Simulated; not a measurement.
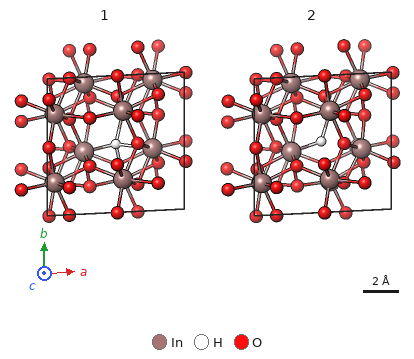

Two geometries of a defect cell of composition In16HO23, drawn at one scale. One is the start of a relaxation, the other its converged end. The picture is a ball-and-stick view of the cell of the calculation (origin shifted), seen along the c axis.

The calculation used DFT, PBE, plane-wave PAW, default files, scalar-relativistic. Set-up: plane-wave cutoff 420 eV; k-point mesh 3 × 3 × 3; occupations fermi dirac; smearing width 0.01 eV; collinear spin; atoms relaxed in a fixed cell; force threshold 0.03 eV/Å; at most 40 steps.

Which one is relaxed?

Answer. Structure 2 is the relaxed one. The energy falls by 0.338 eV per cell of the calculation in 4 accepted moves (5 points after the start). The largest force component goes from 0.78 to 0.014 eV/Å. 1 step only repeated the SCF at the same geometry. The atom that moves furthest is the H atom (0.19 Å along [−1 2 −1]). Largest moves by element: H 0.19 Å, In 0.14 Å, O 0.11 Å. The cell stays as it was. Some distances before and after: H–In 2.322 → 2.585 Å, H–In 2.139 → 1.978 Å, In–O 2.116 → 2.170 Å, In–O 2.258 → 2.310 Å. Bond angles that change, for instance: O–In–O 160.0° → 150.7°, In–H–In 120.7° → 129.9°, In–O–In 87.2° → 95.5°. The program noted that the starting moments weren't kept.

Limits of the set-up: the periodic images lie only 8.0 Å apart, so the values are limited by the cell's size.

Cost: the run behind this (40 atoms in its input) took 20 min of wall time on 4 threads of Arm Neoverse V1, with a peak memory of 4.1 GiB. The command was `dft run input.yaml --threads 4 --pin off --max-ram 10240MiB --backend cpu --events-out ev --progress --plain --runs-dir out`. The host was shared with other jobs. The program was a development build.
